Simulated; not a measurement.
The coordinates of a crystal:

```yaml
crystal:
  lattice:
    - [3.88909, 0.00000, 0.00000]
    - [0.00000, 3.88909, 0.00000]
    - [0.00000, 0.00000, 5.66500]
  atoms:
    - { symbol: Ba, position: [0.00000, 0.00000, 0.00000] }
    - { symbol: O, position: [0.50000, 0.50000, 0.00000] }
    - { symbol: Ba, position: [0.50000, 0.50000, 0.50000] }
    - { symbol: O, position: [0.00000, 0.00000, 0.50000] }
```

Q: Work out the structure from the coordinates.

A: The compound is BaO. The structure has I4/mmm (No. 139) symmetry and a body-centred tetragonal lattice. With Z = 2, the cell contains 2 Ba, 2 O. Each Ba has six O in an octahedral arrangement at 2.75 to 2.83 Å. The O atoms are each bonded to six Ba in an octahedral arrangement at 2.75 to 2.83 Å. The bonds build a three-dimensional framework.

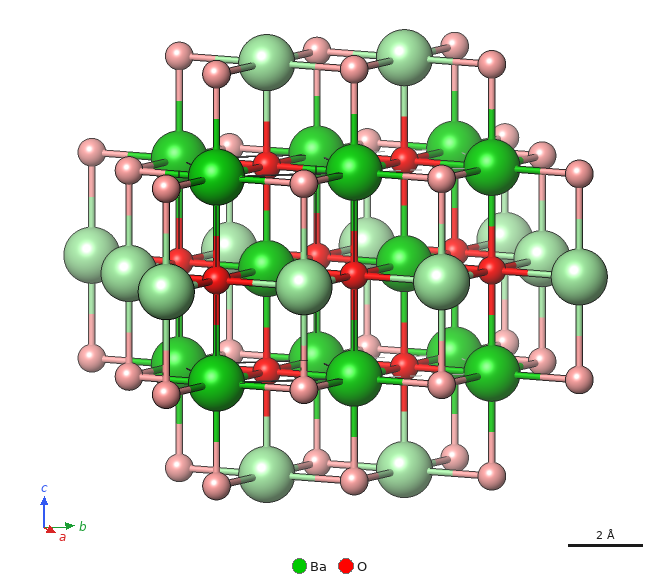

View slightly off an axis, drawn as a ball-and-stick model. The conventional unit cell (solid box) is repeated to 1×2×1 cells. Bonds that leave the box are completed with the atoms at their other ends, in fainter colours.

The structure was taken from a structure as deposited in the Crystallography Open Database. The cell was then strained or its atoms displaced on purpose. The program was used for an electronic-structure calculation on it.

At this level of theory the cell isn't at rest (stretched, at -5 GPa), so its distances can differ from those at equilibrium, the more so the softer the solid.

The run behind this (2 atoms in its input) took 10 s of wall time on one thread of Intel Xeon Platinum 8488C (Sapphire Rapids), with a peak memory of 0.38 GiB. Launch command: `dft run input.yaml --threads 1 --pin off --max-ram 3072MiB --backend cpu --events-out ev --progress --plain --runs-dir out`. The host was shared, so the time is rough. The program was a development build.
